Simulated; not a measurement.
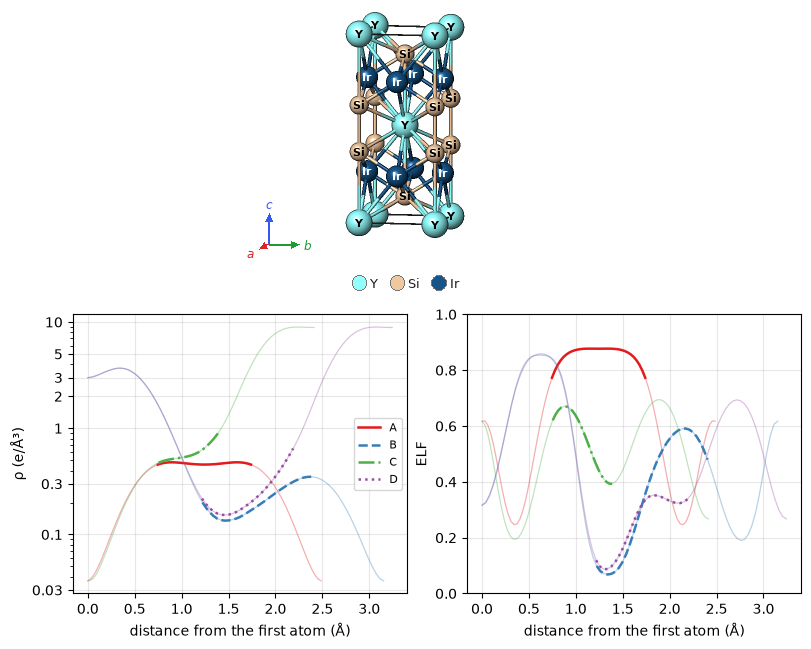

YSi₂Ir₂. Valence electron density and electron localisation function along straight lines between neighbouring atoms. Thin, pale parts lie inside the atomic spheres. The structure is drawn too.

Space group I4/mmm; changed on purpose from its base cell (volume × 1.03, shape and atoms relaxed); computed pressure about −5 GPa in this cell; computed without spin polarisation.

These are results of DFT r2SCAN, scalar-relativistic, plane waves, PAW, not measurements.

The density is the valence pseudo-density of a PAW calculation; it isn't the true density close to the nuclei.

Which curve belongs to which contact (Si–Ir, Si–Si, Y–Ir and Y–Si)? The first atom named is at distance zero.

Curve A: Si–Si (2.49 Å): ρ at the midpoint is about 0.46 e/Å³; the ELF peaks at about 0.90 between the atoms. Curve B: Y–Si (3.15 Å): ρ is about 0.14 e/Å³ halfway; the ELF peaks at about 0.60 in the valence shell of Si, 1.0 Å from its nucleus, and drops to about 0.05 between the two atoms (no localised pair shows between them). Curve C: Si–Ir (2.41 Å): ρ at the midpoint is about 0.61 e/Å³; the ELF peaks at about 0.65 in the valence shell of Si, 0.9 Å from its nucleus, and is about 0.45 at the midpoint. Curve D: Y–Ir (3.24 Å): the density is about 0.17 e/Å³ at the midpoint, with its minimum of 0.15 e/Å³ about 1.5 Å from Y; the ELF is about 0.25 at the midpoint (no localised pair shows between them).

Time and hardware: a run of the r2SCAN fixed-volume relaxation behind this (5 atoms in its input) needed 2.2 min on 2 threads of Arm Neoverse V2, with a peak memory of 1.1 GiB. The command was `dft run input.yaml --threads 2 --pin off --max-ram 5120MiB --backend cpu --events-out ev --progress --plain --runs-dir out`. The host was shared, so the time is rough. The program was a development build.
